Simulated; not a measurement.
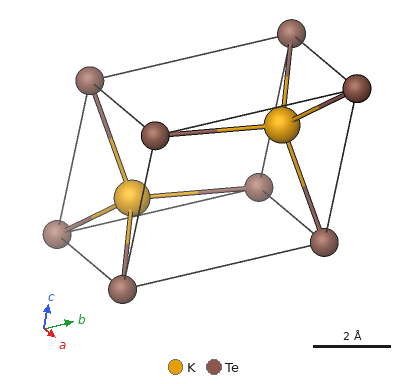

A ball-and-stick rendering, viewed slightly off an axis. Thin lines show the simulation cell, with boundary atoms drawn in all their periodic places.

This input was run:
```yaml
crystal:
  lattice:
    - [0.0, 4.03960132, 4.03960132]
    - [4.03960132, 0.0, 4.03960132]
    - [4.03960132, 4.03960132, 0.0]
  atoms:
    - { symbol: K, position: [0.25, 0.25, 0.25] }
    - { symbol: K, position: [0.75, 0.75, 0.75] }
    - { symbol: Te, position: [0.0, 0.0, 0.0] }
basis:
  ecutwfc: 420
kpoints:
  mp_grid: { grid: [6, 6, 6] }
hamiltonian:
  xc: pbe
scf:
  occupations: { method: gaussian, width: 0.02 }
output:
  forces: true
  stress: true
  eigenvalues: true
  populations: true
```

Method used: DFT PBE, scalar-relativistic, plane waves, PAW. It ran with plane-wave cutoff 420 eV, k-point mesh 6×6×6, Gaussian smearing of 0.02 eV, no spin polarisation.

What is the band gap, if any?

Answer. A semiconductor at this level, with a gap of 2.27 eV on the k-mesh (the true edges may lie between mesh points, so the gap can be somewhat smaller).

Would the cell expand or shrink if it could?

Answer. The computed pressure is 0.8 GPa (compressed: it would expand).

Provenance: a structure as deposited in the Crystallography Open Database. The cell was then strained or its atoms displaced on purpose. It was run through an electronic-structure code as a DFT input.

Time and hardware: the PBE single point behind this (3 atoms in its input) took 2.6 s on one thread (processor not recorded). The program was a development build.
